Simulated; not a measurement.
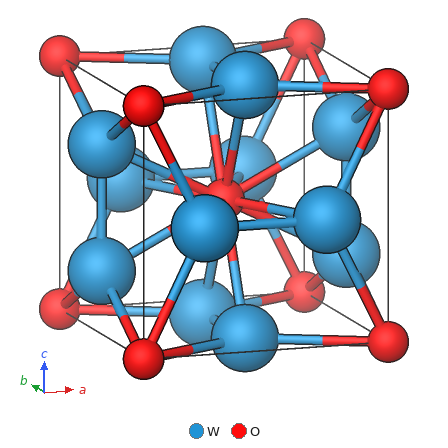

System: W₃O, space group Pm-3n (No. 223). The picture shows the cell.

Structure:
```xyz
8
Lattice="4.8313 0.0000 0.0000 0.0000 4.8313 0.0000 0.0000 0.0000 4.8313" Properties=species:S:1:pos:R:3 pbc="T T T"
W     2.4157    3.6235    0.0000
W     0.0000    2.4157    3.6235
W     1.2078    0.0000    2.4157
W     2.4157    1.2078    0.0000
W     0.0000    2.4157    1.2078
W     3.6235    0.0000    2.4157
O     2.4157    2.4157    2.4157
O     0.0000    0.0000    0.0000
```

Method: all atoms of one element of a crystal moved along a line, all else fixed, by plane-wave density functional theory with PAW datasets, free energies less that of the undisturbed cell, pressure positive in compression; scalar-relativistic. Level: PBEsol, no spin polarisation.

wave cutoff 420 eV; k mesh 8×8×8; occupations Gaussian; smearing width 0.15 eV; k shift (0, 0, 0) (mesh steps); start relaxed; moved element W; direction (0, 1, 0) (Cartesian unit vector).

The points at displacement −0.075, −0.025, 0.05 and 0.1 follow from computed ones by symmetry.

What does the calculation give for the energy change, force along the direction (sum over moved atoms) and pressure against displacement? The displacement takes the values −0.1000, −0.0750, −0.0500, −0.0250, 0.0000, 0.0125, 0.0250, 0.0375, 0.0500, 0.0625, 0.0750, 0.0875, 0.1000 Å.

The energy falls on both sides, so the starting structure is a maximum along this path and is unstable to this distortion. The energy change is −0.0445 eV/cell at displacement −0.1000 Å and −0.0445 eV/cell at 0.1000 Å; the lowest computed point is at displacement −0.1000 Å (−0.0445 eV/cell), at the edge of the range, so the minimum may lie beyond it; the curve passes over a maximum at 0.0000 Å (0.0000 eV/cell). The force along the direction (sum over moved atoms) rises from −0.89 eV/Å at displacement −0.1000 Å to 0.89 eV/Å at 0.1000 Å, and changes sign near 0.000 Å. The pressure goes from 0.040 GPa at displacement −0.1000 Å to 0.040 GPa at 0.1000 Å, not monotonically, with a low of −0.039 GPa at 0.0000 Å, and changes sign near −0.070 Å and 0.070 Å.

```tsv
displacement (Å)	energy change (eV/cell)	force along the direction (sum over moved atoms) (eV/Å)	pressure (GPa)
-0.1000	-0.0445	-0.89	0.040
-0.0750	-0.0250	-0.67	0.005
-0.0500	-0.0111	-0.45	-0.019
-0.0250	-0.0028	-0.22	-0.034
0.0000	0.0000	0.00	-0.039
0.0125	-0.0007	0.11	-0.038
0.0250	-0.0028	0.22	-0.034
0.0375	-0.0063	0.33	-0.028
0.0500	-0.0111	0.45	-0.019
0.0625	-0.0174	0.56	-0.008
0.0750	-0.0250	0.67	0.005
0.0875	-0.0341	0.78	0.021
0.1000	-0.0445	0.89	0.040
```

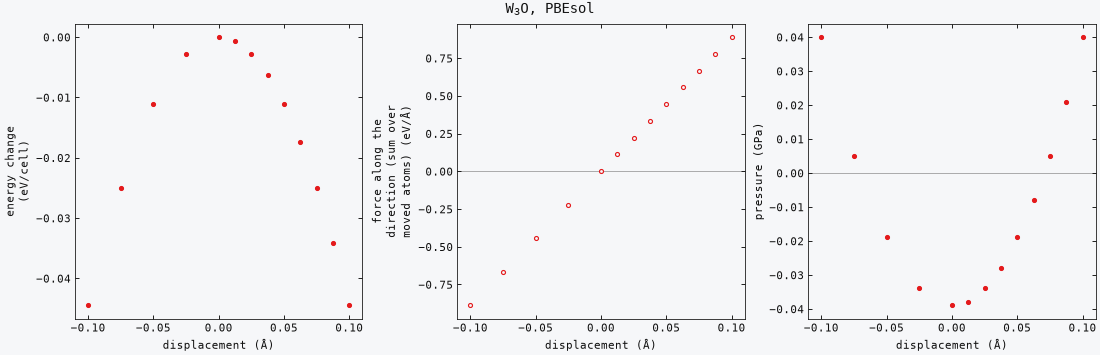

Limits of the calculation: no spin polarisation, a magnetic state may lie lower.

Time and hardware: 9 of the runs behind this (PBEsol single point; inputs of 8 atoms) took 26 to 51 s of wall time each (median 40 s), on 2 threads of Intel Xeon at 2.5 GHz (Skylake/Cascade Lake). Launch command: `dft run input.yaml --threads 2 --pin off --max-ram 5120MiB --backend cpu --events-out ev --progress --plain --runs-dir out`. The hosts were shared with other jobs. The program was a development build.
